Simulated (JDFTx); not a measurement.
## Bi: 7 runs along one coordinate

System: Bi (Im-3m, 1 atom in the cell).
Method: Kohn-Sham DFT of a periodic cell, LDA, PseudoDojo-SR-LDA-0.4.1-standard, no spin polarisation (JDFTx 1.7.0 (patched build)).

The 7 runs differ only in the geometry, by an even scaling of the cell at fixed fractional positions. The structure derives from a Materials Project entry.

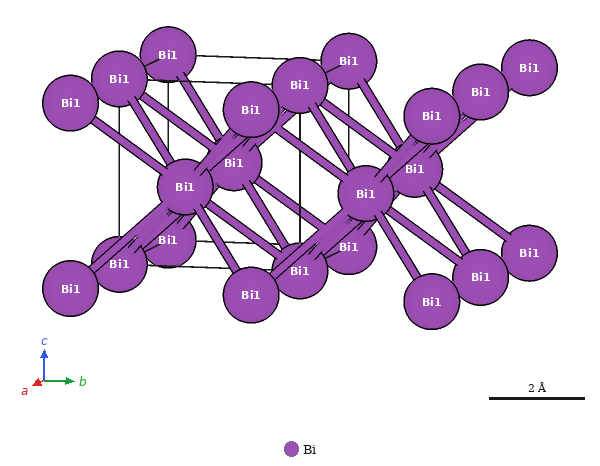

Figure 1. The structure of run 4 (ball-and-stick view of the cell 2 times as large as that of the calculation, set on its symmetry axes, repeated 2 × 2 × 1, seen slightly off an axis; atoms are numbered from 1 in the order of the input).

## Input of run 4
```
lattice Body-Centered Cubic 7.4887220801
coords-type Lattice
ion Bi     0.0000000000     0.0000000000     0.0000000000 1

ion-species pseudo/Bi.upf
elec-cutoff 35
elec-ex-corr lda-PW
kpoint-folding 9 9 9
elec-smearing Fermi 0.0018374661
elec-n-bands 13
electronic-SCF nIterations 100 energyDiffThreshold 1e-09
electronic-minimize nIterations 30 energyDiffThreshold 1e-7
forces-output-coords Cartesian

dump-name run.$VAR
dump End Ecomponents EigStats BandEigs Kpoints Forces Stress ElecDensity Dtot KEdensity
```

Command:
```bash
jdftx -c 1 -i Bi.in -o Bi.out
```

Lattice vectors (Å) and fractional positions of run 4:
```
  -1.981431    1.981431    1.981431
   1.981431   -1.981431    1.981431
   1.981431    1.981431   -1.981431
Bi  0.000000  0.000000  0.000000
```

Run 2 has the same physical settings and fractional positions; its lattice vectors (Å) are:
```
  -1.954651    1.954651    1.954651
   1.954651   -1.954651    1.954651
   1.954651    1.954651   -1.954651
```

## Results, with one run withheld

```csv
run,volume per atom (Å³),"free energy per atom, from the lowest run given (meV)",pressure (GPa)
1,29.250,0.00,0.28
2,29.872,?,?
3,30.495,7.83,−2.22
4,31.117,18.50,−3.27
5,31.739,33.00,−4.19
6,32.362,50.85,−5.00
7,32.984,71.63,−5.70
```

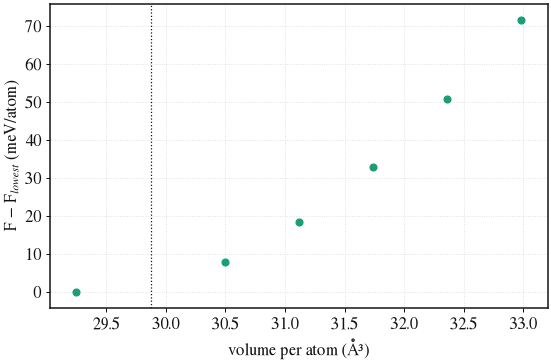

Figure 2. Free energy per atom of the runs given; the dotted line marks run 2.

Estimate the energy of run 2 from the others.

A cubic polynomial in V^(−2/3) (the Birch–Murnaghan form), fitted to the 6 runs given, misses them by at most 0.01 meV per atom. With x = V^(−2/3) − 0.10072 Å⁻², it reads F = 22.05 − 10238 x + 1.1564e+06 x² + 5.7642e+06 x³ (meV per atom). At run 2 it gives 1.45 meV per atom, and the run itself gives 1.49. The slope of the fit gives a pressure −dF/dV of −1.03 GPa there, and the run prints −1.04 GPa. The fit has its minimum at 29.387 Å³ per atom, where V d²F/dV² gives 65.8 GPa: the bulk modulus at this level, since symmetry fixes the shape and the positions.

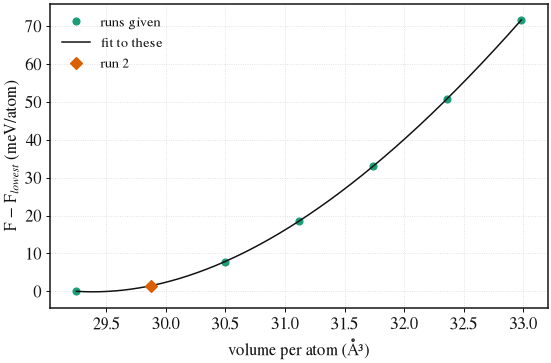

Figure 3. The fit and the withheld run.

## Some lines of the output (run 2)
```
[...]
unit cell volume = 201.588
     Etot =      -71.4816654895906538
        F =      -71.4818162272378856
	HOMO-LUMO gap: +0.001440
	Optical gap  : +0.036795 at state 28 ( [ +0.222222 +0.444444 -0.444444 ] spin 0 )
```

Notes: Spin–orbit coupling is left out, which matters for Bi.

Time and hardware: 6 timed runs behind this (LDA equation of state) took 22 to 25 s of wall time each (median 23 s), on one thread of Arm Neoverse V2. The hosts were shared with other jobs.
